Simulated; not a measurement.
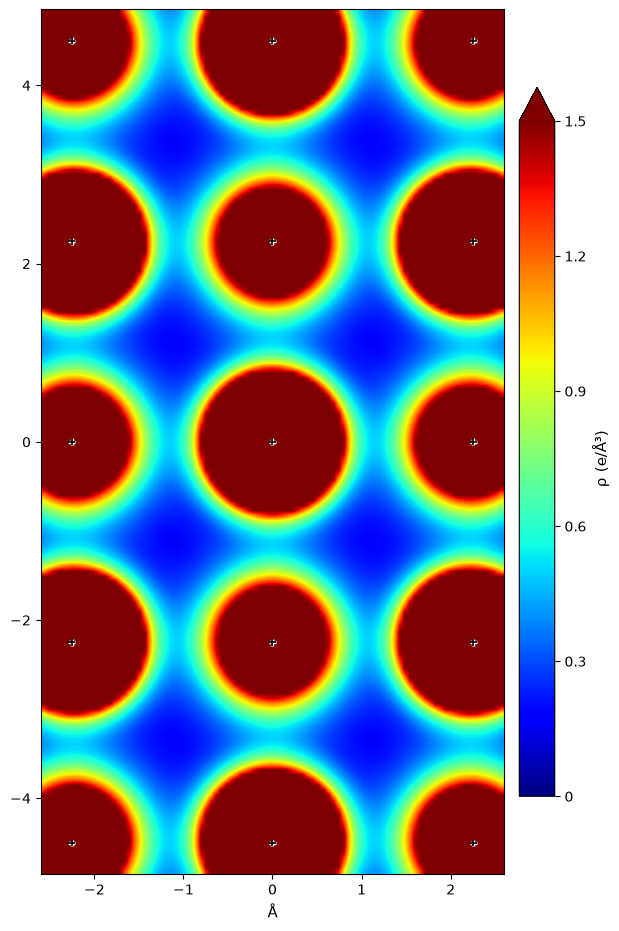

The valence pseudo-density on a plane through atoms (crosses mark nuclei in the plane).

Computed with DFT PBEsol, scalar-relativistic, plane waves, PAW.

Candidates:
A. MgO, a = 3.26 Å, b = 5.64 Å, c = 10.42 Å, α = 90.00°, β = 90.00°, γ = 90.00°. Space group Cmc2₁; a point of a scan over the structure, not its minimum; a cell that goes back to a database of computed crystals (as listed there, or changed since), not necessarily the ambient phase; not relaxed (largest force 0.5 eV/Å); PAW files of the earlier set (soft_1).
B. HfN, a = 4.50 Å, b = 4.50 Å, c = 4.50 Å, α = 90.00°, β = 90.00°, γ = 90.00°. Space group Fm-3m; computed without spin polarisation; PAW files of the earlier set (soft_1).

### Which system is this?

Candidate B: HfN on the (100) plane of the conventional cell, which holds Hf and N. Hf–N (2.25 Å): ρ at the midpoint is about 0.51 e/Å³. Hf–Hf (3.18 Å): the density is about 0.19 e/Å³ at the midpoint.

Wall times: PBEsol cell relaxation (2 atoms), 21 s; PBEsol single point (8 atoms), 40 s. They ran on 2 threads of Arm Neoverse N1. This isn't a like-for-like benchmark. The hosts were shared with other jobs. The program was a development build.
